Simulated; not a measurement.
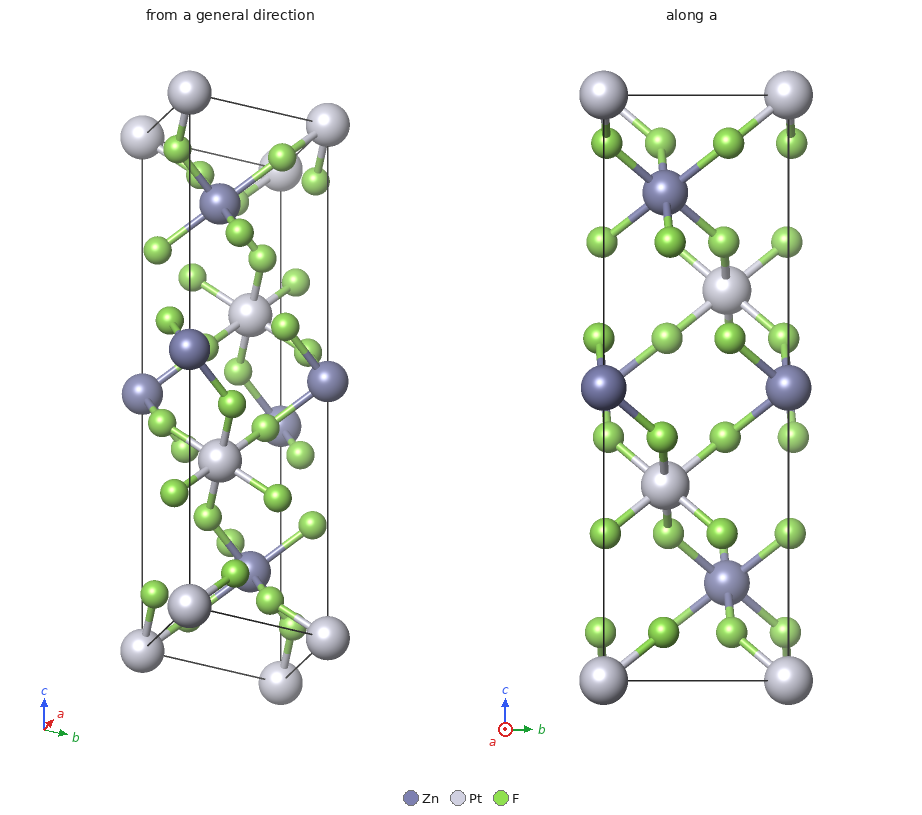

Crystal structure, ball-and-stick style, seen from a general direction and along the a axis. Thin lines show the conventional unit cell, with boundary atoms drawn in all their periodic places.

The lattice constants are a = 5.012 Å, b = 5.012 Å, c = 13.750 Å, α = 90.00°, β = 90.00°, γ = 120.00°.

The composition is ZnPtF₆.

> What kind of lattice is this?

Rhombohedral (trigonal R) lattice; the crystal system is trigonal.

> Give the coordination environment of F.

Each F has one Zn and one Pt in a bent arrangement (about 2.0 Å to Zn, 1.9 Å to Pt).

> To which atoms is each Zn bonded?

Six F in an octahedral arrangement at about 2.0 Å.

> What extended units do the bonds make?

The bonds build a three-dimensional framework.

The initial geometry was a structure as deposited in the Crystallography Open Database. The geometry comes from a coarse first relaxation with DFT PBEsol, scalar-relativistic, plane waves, PAW.

Run time: the PBEsol cell relaxation behind this (8 atoms in its input) needed 38 s of wall time on 2 threads of Arm Neoverse V1, with a peak memory of 0.49 GiB. The host was shared with other jobs. The program was a development build.
